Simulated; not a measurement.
## Band-structure calculation, with input and output: EuZn2Sb2 (part 2 of 2)

EuZn2Sb2 (P-3m1, 10 atoms in the cell); DFT PBE, scalar-relativistic, plane waves, PAW, spin-polarised; cutoff 420 eV, 10×10×4 k-mesh, Gaussian smearing of 0.05 eV, collinear spins. The structure derives from a Materials Project entry.

Geometry of the input (Å; fractional positions):
```
4.5622  0.0000  0.0000
-2.2811  3.9509  0.0000
0.0000  0.0000  14.8758
Eu 0.0000  0.0000  0.0000
Zn 0.6667  0.3333  0.1797
Zn 0.3333  0.6667  0.3203
Sb 0.6667  0.3333  0.3681
Sb 0.3333  0.6667  0.1319
Eu 0.0000  0.0000  0.5000
Zn 0.6667  0.3333  0.6797
Zn 0.3333  0.6667  0.8203
Sb 0.6667  0.3333  0.8681
Sb 0.3333  0.6667  0.6319
```

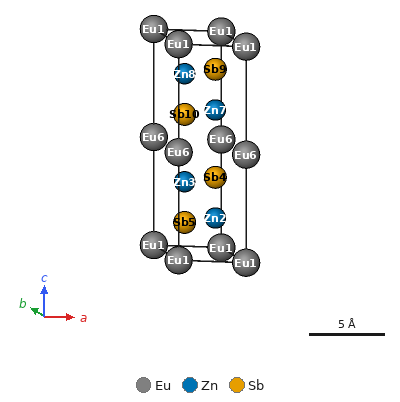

**Figure 1.** The structure as given in the input (spheres-only view of the cell of the calculation, seen slightly off an axis; atoms are numbered from 1 in the order of the input).

Output, continued:
```
  k-point 0 ↑: bands = ["-31.7440", "-28.6586", "-19.0338", "-19.0338", "-19.0332", "-19.0332", "-19.0298", "-19.0298", "-19.0290", "-19.0290", "-18.9989", "-18.9989", "-18.9984", "-18.9984", "-18.9964", "-18.9961", "-18.9953", "-18.9953", "-18.9948", "-18.9948", "-18.9937", "-18.9934", "-10.6003", "-10.4997", "-10.4997", "-8.3274", "-8.1890", "-8.1890", "-1.1663", "-0.8411", "-0.4285", "0.0117", "2.0434", "2.0434", "2.0486", "2.0486", "2.0815", "2.0815", "2.0861", "2.0861", "2.1813", "2.1996", "2.1996", "2.2032", "2.2032", "2.2539", "2.2599", "2.3210", "2.3210", "2.3248", "2.3248", "2.3719", "4.6988", "5.9818", "7.4135", "7.9918", "7.9918", "8.5077", "8.5077", "8.5322", "8.5322", "8.8945", "9.1160", "9.1752", "9.1752", "9.2530", "9.4094", "9.4094", "9.4125", "9.4604", "9.8952", "9.8952", "10.0118", "10.5411", "10.8183", "11.1367", "11.2116", "11.2116", "11.6657", "11.6657", "12.3633", "12.3633", "12.8083", "12.9152", "12.9152", "13.3310", "13.3310", "13.5686", "13.5686", "13.7699", "14.0424", "14.1351", "14.1351", "14.1969", "14.3094", "14.4254", "14.4254", "14.6086", "14.8944", "15.1204", "15.1204", "15.2879", "15.8457", "17.0384", "17.0384", "17.2802", "17.7526", "17.7526", "17.9539", "18.0468", "18.3797", "18.5644", "18.5644", "19.5847", "19.5847", "20.0190", "21.2095", "21.2095", "21.2581", "21.2581", "21.3257", "22.0933"]
  k-point 1 ↑: bands = ["-31.7441", "-28.6586", "-19.0338", "-19.0338", "-19.0332", "-19.0332", "-19.0298", "-19.0298", "-19.0290", "-19.0290", "-18.9989", "-18.9989", "-18.9984", "-18.9984", "-18.9964", "-18.9961", "-18.9953", "-18.9953", "-18.9948", "-18.9948", "-18.9937", "-18.9935", "-10.6003", "-10.4997", "-10.4997", "-8.3274", "-8.1890", "-8.1890", "-1.1347", "-0.9197", "-0.3333", "-0.0368", "2.0441", "2.0441", "2.0478", "2.0478", "2.0822", "2.0822", "2.0854", "2.0854", "2.2001", "2.2001", "2.2003", "2.2027", "2.2027", "2.2525", "2.2618", "2.3216", "2.3216", "2.3242", "2.3242", "2.3388", "4.8425", "5.7003", "7.7540", "8.0249", "8.0249", "8.3104", "8.3104", "8.7440", "8.7440", "8.8780", "9.0758", "9.0917", "9.1515", "9.1515", "9.4091", "9.4091", "9.4163", "9.4604", "9.7256", "9.8457", "9.8457", "10.8068", "10.8296", "11.2263", "11.2263", "11.3656", "11.7173", "11.7173", "12.3597", "12.3597", "12.6559", "13.0388", "13.0388", "13.0684", "13.0684", "13.5231", "13.6192", "13.6192", "13.9682", "14.1388", "14.1388", "14.1969", "14.2089", "14.3876", "14.3876", "14.4839", "15.3542", "15.3542", "15.4402", "15.5220", "16.0733", "16.6490", "16.6490", "16.8224", "17.6381", "17.9256", "17.9560", "17.9560", "18.6161", "18.8584", "18.8584", "19.3701", "19.3701", "20.1493", "20.7804", "20.7804", "21.4792", "21.5547", "21.5547", "21.6065"]
  k-point 2 ↑: bands = ["-31.7441", "-28.6586", "-19.0338", "-19.0338", "-19.0332", "-19.0332", "-19.0298", "-19.0298", "-19.0290", "-19.0290", "-18.9989", "-18.9989", "-18.9984", "-18.9984", "-18.9964", "-18.9961", "-18.9953", "-18.9953", "-18.9949", "-18.9949", "-18.9937", "-18.9935", "-10.6003", "-10.4997", "-10.4997", "-8.3274", "-8.1890", "-8.1890", "-1.0482", "-1.0417", "-0.1762", "-0.1587", "2.0458", "2.0458", "2.0460", "2.0460", "2.0838", "2.0838", "2.0840", "2.0840", "2.2013", "2.2013", "2.2015", "2.2015", "2.2378", "2.2438", "2.2791", "2.2794", "2.3229", "2.3229", "2.3229", "2.3229", "5.1877", "5.2544", "8.0919", "8.0919", "8.1820", "8.1820", "8.4010", "8.4029", "8.8739", "8.8739", "8.9751", "9.0521", "9.1083", "9.1083", "9.4087", "9.4087", "9.4179", "9.4604", "9.6363", "9.7964", "9.7964", "10.7993", "10.9187", "11.2400", "11.2400", "11.7617", "11.7617", "11.8138", "12.3119", "12.4226", "12.4226", "12.8171", "12.8171", "13.1981", "13.1981", "13.3390", "13.5607", "13.5607", "13.9642", "14.0538", "14.1428", "14.1428", "14.1969", "14.3578", "14.3578", "14.5248", "15.7799", "15.7799", "15.7824", "15.8703", "16.1239", "16.1239", "16.3489", "16.5804", "17.2896", "17.3310", "18.4334", "18.4334", "18.4906", "18.4906", "19.4562", "19.6007", "19.8726", "19.8726", "20.0443", "20.0443", "21.6348", "21.6979", "21.9353", "21.9353"]
  k-point 49 ↓: bands = ["-31.7413", "-28.6546", "-19.0329", "-19.0324", "-19.0322", "-19.0314", "-19.0289", "-19.0284", "-19.0282", "-19.0274", "-18.9993", "-18.9991", "-18.9990", "-18.9988", "-18.9962", "-18.9960", "-18.9950", "-18.9948", "-18.9943", "-18.9942", "-18.9918", "-18.9918", "-10.5729", "-10.5701", "-10.5542", "-8.2983", "-8.2764", "-8.2693", "0.0501", "0.0543", "0.1733", "0.1768", "2.1360", "2.1365", "2.1492", "2.1494", "2.1561", "2.1566", "2.1756", "2.1759", "2.1810", "2.1813", "2.2073", "2.2075", "2.2165", "2.2166", "2.2868", "2.2868", "2.4521", "2.4535", "2.5376", "2.5380", "4.4624", "4.4783", "4.6187", "4.6377", "5.8241", "5.8856", "7.1299", "7.1403", "7.4132", "7.4590", "7.7364", "7.7782", "9.3914", "9.3985", "9.4010", "9.4154", "9.4289", "9.4348", "9.4652", "11.3288", "11.3648", "11.4376", "11.5057", "12.2578", "12.5215", "12.7505", "12.8708", "12.9346", "13.1918", "13.2508", "13.4219", "13.8146", "13.9110", "13.9955", "14.0300", "14.1355", "14.2067", "14.2475", "14.2547", "14.3436", "14.5117", "14.7000", "15.5939", "15.6838", "15.8262", "15.8967", "15.9347", "16.1248", "16.3851", "16.4076", "16.6881", "16.7389", "17.3633", "17.4098", "18.0421", "18.1038", "18.6031", "18.7129", "18.8130", "18.8958", "20.6807", "20.7499", "20.7580", "20.8797", "21.6114", "21.6152", "22.0184", "22.1112", "22.3613", "22.4344"]
--- Löwdin populations: 10 sites ---
  site symbol       q [e]    m [muB]
     0     Eu     17.0929     7.0544
     1     Zn     10.8624    -0.0046
     2     Zn     10.8624     0.0046
     3     Sb     15.8669     0.0351
     4     Sb     15.8669    -0.0351
     5     Eu     17.0929    -7.0544
     6     Zn     10.8624     0.0046
     7     Zn     10.8624    -0.0046
     8     Sb     15.8669    -0.0351
     9     Sb     15.8669     0.0351
  spilling = 0.006317 (of n_electrons = 142.000000)
--- Occupation matrices: 2 shells (Löwdin-built; ε = 2.00e-2, provisional) ---
  Eu0 f_4F: site group D3d (-3m)
  Eu0 f_4F up     Tr n = 6.8684  λ = 0.964 0.964 0.970 0.991 0.991 0.993 0.994  [3× y(3x2-y2) 0.28 Eu(0.67) | 4× x(x2-3y2) 0.25 Eu(0.50)]
  Eu0 f_4F dn     Tr n = 0.0274  λ = 0.001 0.002 0.003 0.003 0.006 0.006 0.006  [7× z3 0.14 Eu(0.57)]
  Eu5 f_4F: site group D3d (-3m)
  Eu5 f_4F up     Tr n = 0.0274  λ = 0.001 0.002 0.003 0.003 0.006 0.006 0.006  [7× z3 0.14 Eu(0.57)]
  Eu5 f_4F dn     Tr n = 6.8684  λ = 0.964 0.964 0.970 0.991 0.991 0.993 0.994  [3× y(3x2-y2) 0.28 Eu(0.67) | 4× x(x2-3y2) 0.25 Eu(0.50)]
  Tr n, λ and their labels are of the run-group-symmetrised matrices; stabiliser: 24 of 48 elements of G0×{1,Θ} (closed), max defect 4.0e-7 at τ = 4.2e-3
```

File populations.tsv:
```
# site	symbol	l	j	q_up	q_dn
# orbitals = lowdin
# n_electrons = 142.000000
# spilling = 0.006317
# projection_atom_Eu: [Kr 4d10] 4f7 5s2 5p6 5d0 6s2
0	Eu	0_5S	-	0.985824	0.989001
0	Eu	0_6S	-	0.240953	0.212944
0	Eu	1_5P	-	2.994725	2.990812
0	Eu	2_5D	-	0.983715	0.799058
0	Eu	3_4F	-	6.868432	0.027418
1	Zn	0_4S	-	0.441236	0.445721
1	Zn	2_3D	-	4.987674	4.987770
2	Zn	0_4S	-	0.445721	0.441236
2	Zn	2_3D	-	4.987770	4.987674
3	Sb	0_5S	-	0.827518	0.825987
3	Sb	1_5P	-	2.125926	2.092134
3	Sb	2_4D	-	4.997546	4.997778
4	Sb	0_5S	-	0.825987	0.827518
4	Sb	1_5P	-	2.092134	2.125926
4	Sb	2_4D	-	4.997778	4.997546
5	Eu	0_5S	-	0.989001	0.985824
5	Eu	0_6S	-	0.212944	0.240953
5	Eu	1_5P	-	2.990812	2.994725
5	Eu	2_5D	-	0.799058	0.983715
5	Eu	3_4F	-	0.027418	6.868433
6	Zn	0_4S	-	0.445721	0.441236
6	Zn	2_3D	-	4.987770	4.987674
7	Zn	0_4S	-	0.441236	0.445721
7	Zn	2_3D	-	4.987674	4.987770
8	Sb	0_5S	-	0.825987	0.827518
8	Sb	1_5P	-	2.092134	2.125926
8	Sb	2_4D	-	4.997778	4.997546
9	Sb	0_5S	-	0.827518	0.825987
9	Sb	1_5P	-	2.125926	2.092134
9	Sb	2_4D	-	4.997546	4.997778
```

Key numbers:

```json
{"quantity": "outcome", "value": "converged"}
{"quantity": "space group (tolerance 0.01 Å)", "value": "P-3m1 (164)"}
{"quantity": "electrons treated", "value": "142"}
{"quantity": "free energy", "value": "−56751.9143 eV"}
{"quantity": "Fermi energy", "value": "9.686 eV"}
{"quantity": "gap on the k-point mesh", "value": "none (metallic)"}
{"quantity": "net moment of the cell", "value": "0.00 μB"}
{"quantity": "integrated absolute moment", "value": "14.28 μB"}
{"quantity": "pressure", "value": "−0.01 GPa"}
{"quantity": "largest force (length of the vector)", "value": "0.001 eV/Å"}
{"quantity": "hardware", "value": "4 threads of Arm Neoverse V1, 24 GiB of memory available, shared host"}
{"quantity": "wall time", "value": "5.1 min (CPU time 20 min)"}
{"quantity": "peak memory", "value": "5 GiB"}
```

Remarks:

Warnings of the run: no lower state was ruled out.
